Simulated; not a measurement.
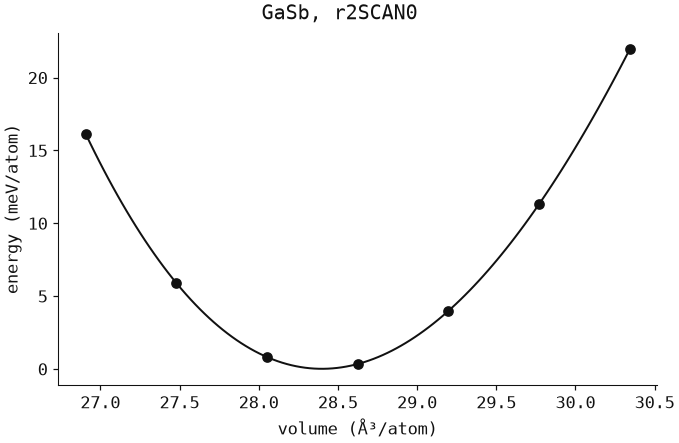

Computed with an electronic-structure code: plane-wave DFT, no spin polarisation; energies at scaled volumes of the given cell, shape and fractions fixed, counted from the fit's minimum, third-order Birch-Murnaghan fit. Level: r2SCAN0.

k mesh 4×4×4; occupations Fermi–Dirac; smearing width 0.05 eV; potentials built-in PAW; wave cutoff 500 eV; density cutoff 2000 eV.

Cell as given: a = 4.326 Å, b = 4.326 Å, c = 4.326 Å, α = 60.00°, β = 60.00°, γ = 60.00°; 2 atoms.

Caption: Energy against volume for GaSb, space group F-43m (No. 216).

A third-order Birch–Murnaghan fit gives V0 = 28.40 Å³/atom, B0 = 59.7 GPa and B′ = 4.5. The energy is 16.13 meV/atom at volume 26.91 Å³/atom and 21.94 meV/atom at 30.34 Å³/atom; the lowest computed point is at volume 28.62 Å³/atom (0.31 meV/atom), in a single well.

Note: coarse k mesh.

Timing: the r2SCAN0 equation of state behind this (2 atoms in its input) took 1.9 min (wall time) on 2 threads of Intel Xeon at 2.6 GHz (Ice Lake). The host was shared, so the time is rough. The program was a development build.
